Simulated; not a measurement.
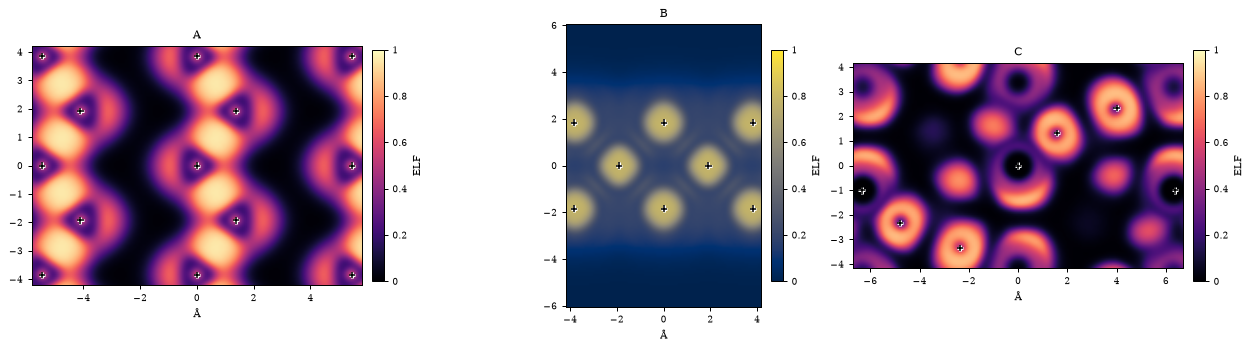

The electron localisation function of 3 systems, each on a plane through atoms (crosses mark nuclei in the plane).

These are results of an electronic-structure code, DFT PBE, scalar-relativistic, plane waves, PAW, not measurements.

System 1: Sb2O3, the (101) plane of the conventional cell. Space group Pccn.

System 2: Rh (slab), the (11̄0) plane of the calculation cell, a cut from vacuum to vacuum. Computed without spin polarisation.

```
Rh
1.0
     2.70820    0.00000    0.00000
     0.00000    2.70820    0.00000
     0.00000    0.00000   18.82998
Rh
3
Direct
  0.50000 0.50000 0.40230
  0.00000 0.00000 0.50000
  0.50000 0.50000 0.59770
```

System 3: Si, the (011) plane of the conventional cell. Space group Fd-3m.

```
CELL_PARAMETERS angstrom
5.46968 0.00000 0.00000
0.00000 5.46968 0.00000
0.00000 0.00000 5.46968
ATOMIC_POSITIONS crystal
Si 0.25000 0.25000 0.25000
Si 0.75000 0.75000 0.25000
Si 0.75000 0.25000 0.75000
Si 0.25000 0.75000 0.75000
Si 0.00000 0.00000 0.00000
Si 0.50000 0.50000 0.00000
Si 0.50000 0.00000 0.50000
Si 0.00000 0.50000 0.50000
```

Q: Which map belongs to which system?

A: Panel A is system 3, Si: the plane holds Si. Si–Si (2.37 Å): the ELF peaks at about 0.95 between the atoms, as expected for localised, covalent bonding. Panel B is system 2, Rh: the plane holds Rh. Rh–Rh (2.66 Å): the ELF is about 0.30 at the midpoint: no localised pair shows between them. Panel C is system 1, Sb2O3: the plane holds Sb and O.

Wall-clock times: PBE relaxation (3 atoms), 60 s on one thread; PBE cell relaxation (2 runs, 2 to 20 atoms), 1.9 s to 2.4 min each on 2 to 8 threads. They ran on AMD EPYC 7B13 (Zen 3) or Arm Neoverse V1. Launch command of the longest: `dft run input.yaml --threads 8 --pin off --max-ram 22528MiB --backend cpu --events-out ev --progress --plain --runs-dir out`. The times give a sense of scale, and aren't a controlled comparison. The hosts were shared, and the program was a development build.
